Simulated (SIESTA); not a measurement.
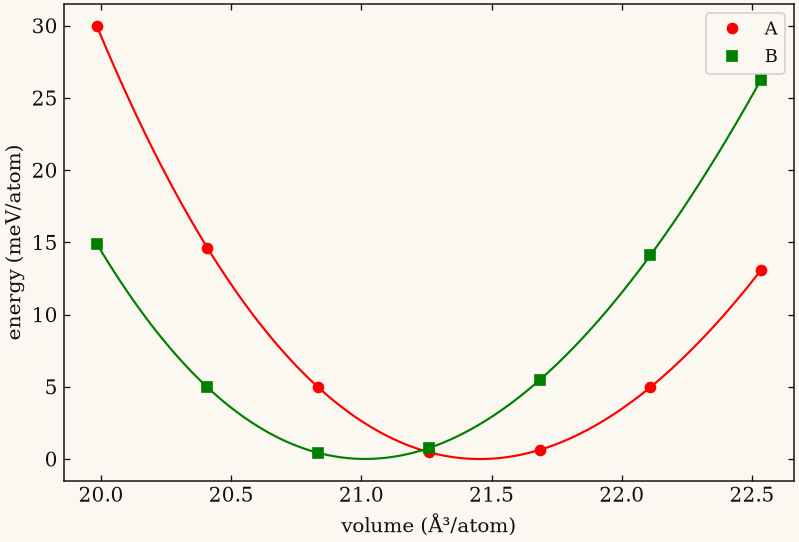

Plotted: energy against volume, with one curve for each functional, for Si (space group I4/mmm). The labels are replaced by letters. In alphabetical order the cases are: LDA; PBEsol.

How it was computed, with SIESTA 5.4.2: DFT in numerical atomic orbitals with pseudopotentials, no spin polarisation; energies at scaled volumes of the given cell, shape and fractions fixed, counted from the fit's minimum, third-order Birch-Murnaghan fit. All runs: no spin polarisation.

- k mesh: 8×8×8
- occupations: Fermi–Dirac
- smearing width: 0.05 eV
- potentials: PseudoDojo 0.4 standard, converted to PSML, two zetas on semicore shells

Which letter stands for which functional?

Answer. A: PBEsol; B: LDA.

Note: mulliken charges of long orbitals; the atomic fractions, and in a volume scan the shape, are frozen while scaling, which makes layered, chain and framework solids too stiff.

Time and hardware: 16 timed runs behind this (inputs of 4 atoms) took 61 s to 8.4 min of wall time each (median 71 s), on one thread of Intel Xeon 6975P-C (Granite Rapids). The hosts were shared with other jobs.
